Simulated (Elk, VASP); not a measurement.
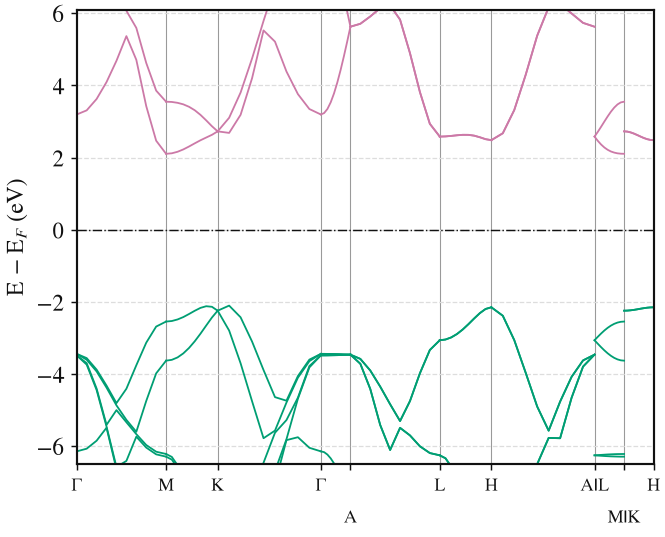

Band structure. Energies are counted from the Fermi level, put mid-gap where there is a gap.

Q: Which system does the plot belong to?
A. layered hexagonal BN, space group P6_3/mmc, 4 atoms in the cell (a = 2.506 Å, c = 6.556 Å (hexagonal axes)); PBE
B. rocksalt CaSe, space group Fm-3m (No. 225), 2 atoms in the primitive cell (cubic a = 5.912 Å); TB-mBJ
C. MgF2, space group Pnnm, close to P4_2/mnm, 6 atoms in the cell (a = 4.623 Å, c = 3.052 Å (tetragonal axes)); r2SCAN

A: A. The material is gapped. The gap along this path is 4.21 eV and indirect, from the valence-band top between K and Γ to the conduction-band bottom at M; the smallest direct gap is 4.63 eV, at H. At H the top valence band lies only 0.05 eV lower. The direct gaps are 6.64 eV at Γ, 4.97 eV at K and 4.65 eV at M. A hexagonal (primitive) lattice: the path Γ–M–K–Γ–A–L–H–A|L–M|K–H runs through the special points of its Brillouin zone.

VASP 6.6.1; PBE, VASP PAW PBE potentials, release 64 (B, N), no spin polarisation, no spin-orbit coupling, 16×16×6 k mesh, 600 eV cutoff.

LDA, GGA and most meta-GGA functionals understate gaps. The cell was derived from a database entry in an earlier step, so it needn't be the measured one.

Wall times: TB-mBJ band structure in Elk (2 atoms), 54 s on 2 threads of AMD EPYC 7R43 (Zen 3). Each time covers all that its run computed. The hosts were shared with other jobs, which can slow a run.
